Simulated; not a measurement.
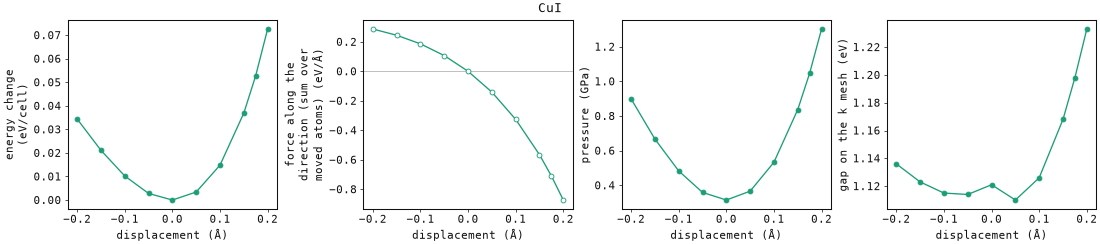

The plot gives the computed energy change, force along the direction (sum over moved atoms), pressure and gap on the k mesh against displacement for CuI, space group F-43m (No. 216).

The given structure:
```
CELL_PARAMETERS angstrom
0.00000 3.03150 3.03150
3.03150 0.00000 3.03150
3.03150 3.03150 0.00000
ATOMIC_POSITIONS crystal
Cu 0.75000 0.75000 0.75000
I 0.00000 0.00000 0.00000
```

Computed with an electronic-structure code: all atoms of one element of a crystal moved along a line, all else fixed, by plane-wave density functional theory with PAW datasets, free energies less that of the undisturbed cell, pressure positive in compression; scalar-relativistic. Level: PBE, no spin polarisation.

```tsv
setting	value
wave cutoff	420 eV
k mesh	8×8×8
occupations	Gaussian
smearing width	0.05 eV
k shift	(0, 0, 0) (mesh steps)
start	as given
moved element	I
direction	(-0.5774, -0.5774, -0.5774) (Cartesian unit vector)
```

### Does the undistorted structure sit at the bottom of the curve?

Yes: the energy rises on both sides of the starting structure, which is therefore a minimum along this path.

### What does the force along the direction (sum over moved atoms) do across the range?

It falls from 0.29 eV/Å at displacement −0.200 Å to −0.87 eV/Å at 0.200 Å, and changes sign near 0.000 Å.

### How does the pressure vary with displacement?

It goes from 0.899 GPa at displacement −0.200 Å to 1.302 GPa at 0.200 Å, not monotonically, with a low of 0.315 GPa at 0.000 Å.

### Does the gap close anywhere in the range?

It stays open and runs from 1.136 eV at displacement −0.200 Å to 1.233 eV at 0.200 Å, with its least value, 1.110 eV, at 0.050 Å.

### What does the calculation give for the harmonic force constant k (E = k x²/2 near the start)?

2.45 eV/Å².

Limits of the calculation: reference crystal is not relaxed.

Timing: 10 of the runs behind this (PBE single point; inputs of 2 atoms) took 2.8 to 8.5 s of wall time each (median 5.8 s), on one thread of Arm Neoverse V2. Launch command: `dft run input.yaml --threads 1 --pin off --max-ram 2560MiB --backend cpu --events-out ev --progress --plain --runs-dir out`. The hosts were shared with other jobs. The program was a development build.
